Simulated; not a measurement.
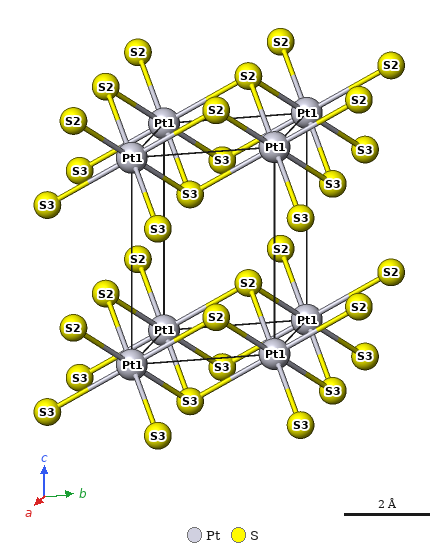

This is a symmetric starting cell of PtS2. A ball-and-stick model of the cell of the calculation, seen slightly off an axis.

These are results of DFT PBE, scalar-relativistic, plane waves, PAW, not measurements. Settings: plane-wave cutoff 420 eV; k-point mesh 12 × 12 × 8; occupations gaussian; smearing width 0.05 eV; no spin polarisation.

The variant: The cell is strained by −0.1 % along c and +5.9 % across it (volume +11.9 %) and the S atoms are displaced by 0.07 Å relative to the cell: S2 0.07 Å along −c. No relaxation follows. The starting cell wasn't computed here and needn't be at equilibrium, so the pressure needn't be due to the change alone.

The input:
```yaml
crystal:
  lattice:
    - [3.751114421, 0.0, 0.0]
    - [-1.8755572105, 3.2485603811, 0.0]
    - [0.0, 0.0, 5.032148784]
  atoms:
    - { symbol: Pt, position: [0.0, 0.0, 0.0] }
    - { symbol: S, position: [0.3333333333, 0.6666666667, 0.2354162316] }
    - { symbol: S, position: [0.6666666667, 0.3333333333, 0.7645837684] }
basis:
  ecutwfc: 420
kpoints:
  mp_grid: { grid: [12, 12, 8] }
hamiltonian:
  xc: pbe
scf:
  occupations: { method: gaussian, width: 0.05 }
output:
  forces: true
  stress: true
  eigenvalues: true
```

Run as
```bash
dft run input.yaml --threads 1 --pin off --max-ram 1331MiB --backend cpu --events-out ev --progress --plain --runs-dir out
```

Q: What is the effect?

A: The pressure is −8.0 GPa (not all of it need come from the change, since the unchanged cell can be under pressure at this level too). The principal stresses (compression positive) are −2.7 GPa along c and −10.6 GPa across it. The largest forces, 0.55 eV/Å, act on S2 and S3; on S2 it points along −c. The forces point along the displacements, not back (cosine 1.00). Some distances before and after: Pt–S 2.402 → 2.469 Å. The space group stays P-3m1 (No. 164).

The changed structure in the same view:

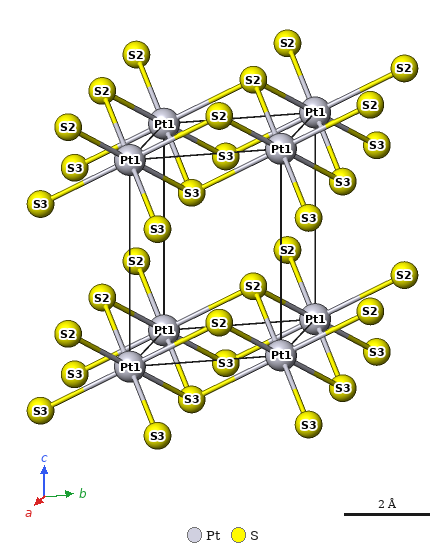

The PBE single point behind this (3 atoms in its input) needed 3.4 s of wall time on one thread (processor not recorded). The program was a development build.
